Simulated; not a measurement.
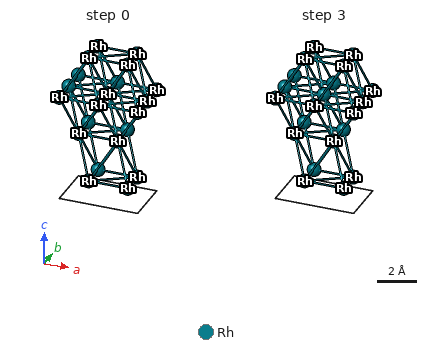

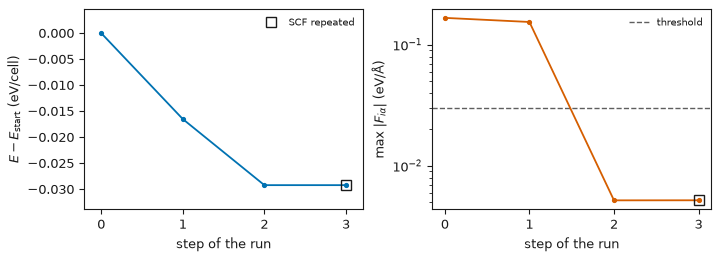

First and last geometry of a constrained relaxation of a slab of composition Rh (cut from the Fm-3m phase), with the history of the run. A ball-and-stick model of the cell of the calculation, outlined in the plane, without the vacuum, seen slightly off an axis.

Case: clean slab, lower half held. The slab is the (1 1 1) face of Rh. 8 atoms are held fixed.

Theory: DFT PBE+D3(BJ), scalar-relativistic, plane waves, PAW.

Input
```yaml
crystal:
  lattice:
    - [5.3647950069, 0.0, 0.0]
    - [-2.6823975034, 4.646048762, 0.0]
    - [0.0, 0.0, 23.5705051707]
  atoms:
    - { symbol: Rh, position: [0.3333333333, 0.1666666667, 0.3606201877] }
    - { symbol: Rh, position: [0.3333333333, 0.6666666667, 0.3606201877] }
    - { symbol: Rh, position: [0.8333333333, 0.1666666667, 0.3606201877] }
    - { symbol: Rh, position: [0.8333333333, 0.6666666667, 0.3606201877] }
    - { symbol: Rh, position: [0.6666666667, 0.3333333333, 0.4535400626] }
    - { symbol: Rh, position: [0.6666666667, 0.8333333333, 0.4535400626] }
    - { symbol: Rh, position: [0.1666666667, 0.3333333333, 0.4535400626] }
    - { symbol: Rh, position: [0.1666666667, 0.8333333333, 0.4535400626] }
    - { symbol: Rh, position: [0.0, 0.5, 0.5464599374] }
    - { symbol: Rh, position: [0.0, 0.0, 0.5464599374] }
    - { symbol: Rh, position: [0.5, 0.5, 0.5464599374] }
    - { symbol: Rh, position: [0.5, 0.0, 0.5464599374] }
    - { symbol: Rh, position: [0.3333333333, 0.6666666667, 0.6393798123] }
    - { symbol: Rh, position: [0.3333333333, 0.1666666667, 0.6393798123] }
    - { symbol: Rh, position: [0.8333333333, 0.6666666667, 0.6393798123] }
    - { symbol: Rh, position: [0.8333333333, 0.1666666667, 0.6393798123] }
basis:
  ecutwfc: 420
kpoints:
  mp_grid: { grid: [6, 6, 1] }
hamiltonian:
  xc: pbe
  dispersion: d3bj
scf:
  occupations: { method: gaussian, width: 0.1 }
output:
  forces: true
  eigenvalues: true
  write_density: true
  write_potential: true
  elf: true
  volumetric_format: npy
relax:
  adjacent_minimum: "off"
  f_tol: 0.03
  max_steps: 70
  constraints: [{ sites: [0, 1, 2, 3, 4, 5, 6, 7] }]
efield:
  axis: 3
  dipole_correction: true
  ramp_width: 0.04
```

Run as
```bash
dft run input.yaml --threads 4 --pin off --max-ram 10240MiB --backend cpu --events-out ev --progress --plain --runs-dir out
```

> Did the run converge, and what did it change?

It converged. Over 2 accepted moves (3 points after the start) the energy falls by 29.2 meV per cell of the calculation. The largest force component left free by the constraints goes from 0.17 to 0.0052 eV/Å. 1 step only repeated the SCF at the same geometry. The largest moves, 0.055 Å, are those of Rh13, Rh14, Rh15 and Rh16. Rh13 goes along the normal (−c). The cell stays as it was. Some distances before and after: Rh5–Rh11 2.682 → 2.652 Å, Rh10–Rh14 2.682 → 2.669 Å.

| step | E − E(0), meV/atom | largest force component, eV/Å | note |
| --- | --- | --- | --- |
| 0 | 0.00 | 0.1668 |  |
| 1 | -1.03 | 0.1543 |  |
| 2 | -1.83 | 0.0052 |  |
| 3 | -1.83 | 0.0052 | same geometry, SCF repeated |

Time and hardware: a run of the PBE+D3(BJ) relaxation behind this (16 atoms in its input) needed 38 s of wall time on 4 threads of Intel Xeon 6975P-C (Granite Rapids), with a peak memory of 2.1 GiB. The host was shared with other jobs. The program was a development build.
